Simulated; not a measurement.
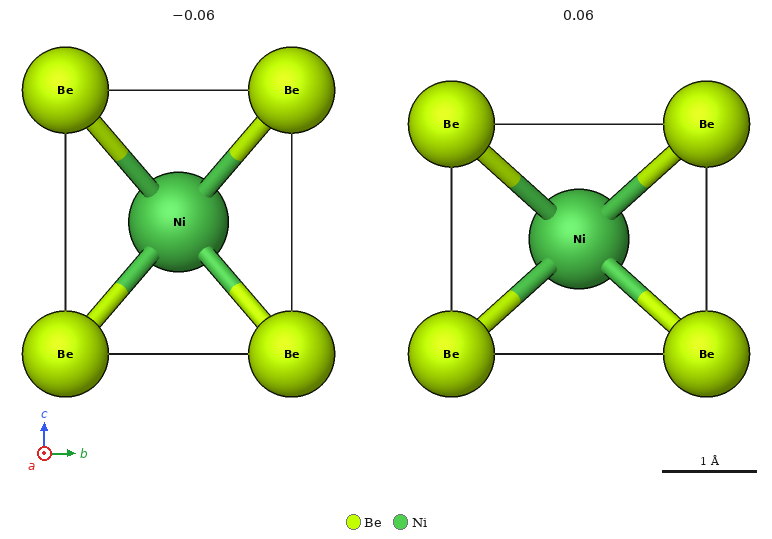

Crystalline BeNi (set up in Pm-3m), under biaxial strain in the a–b plane (c relaxed, atoms fixed by symmetry), with energies (extrapolated to zero smearing) counted from the relaxed crystal, which is the row at zero. The picture shows the first and the last member. Style: ball-and-stick. Shown: the cell of the calculation, along the a axis.

Computed with an electronic-structure code: DFT PBEsol, scalar-relativistic, plane waves, PAW. Settings: plane-wave cutoff 420 eV; k-point mesh 16 × 16 × 16; occupations gaussian; smearing width 0.1 eV; no spin polarisation; force threshold 0.008 eV/Å.

```
strain  energy (meV/atom)  a (Å)  c (Å)
 −0.06              33.93  2.428  2.833
 −0.04              11.14  2.480  2.753
 −0.02                  ?      ?      ?
   0.0               0.00  2.583  2.583
  0.02               4.42  2.635  2.528
  0.04              21.23  2.687  2.495
  0.06              50.56  2.738  2.468
```

Estimate the missing row from the others, and compare with the calculation.

A parabola through three neighbouring rows (−0.06, −0.04, 0.0) gives, with Lagrange weights, (−0.3333)(33.93) + (1.0000)(11.14) + (0.3333)(0.00) = −0.17 meV/atom. The calculation gives 1.31 meV/atom (a = 2.532 Å, c = 2.676 Å). The estimate is 1.48 meV/atom too low. The miss is large: three rows don't fix the curve here, or the series isn't smooth. From the first member to the last: Ni–Ni 2.833 → 2.468 Å, Ni–Ni 2.428 → 2.738 Å, Be–Ni 2.226 → 2.296 Å.

The whole series:

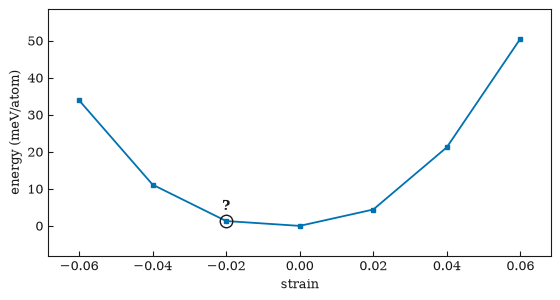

Wall time of the runs with 2 atoms in the input, where recorded: PBEsol single point, 2 s; PBEsol cell relaxation (6 runs), 17 to 30 s each. They ran on one thread (processor not recorded). Each time covers all that its run computed. The program was a development build.
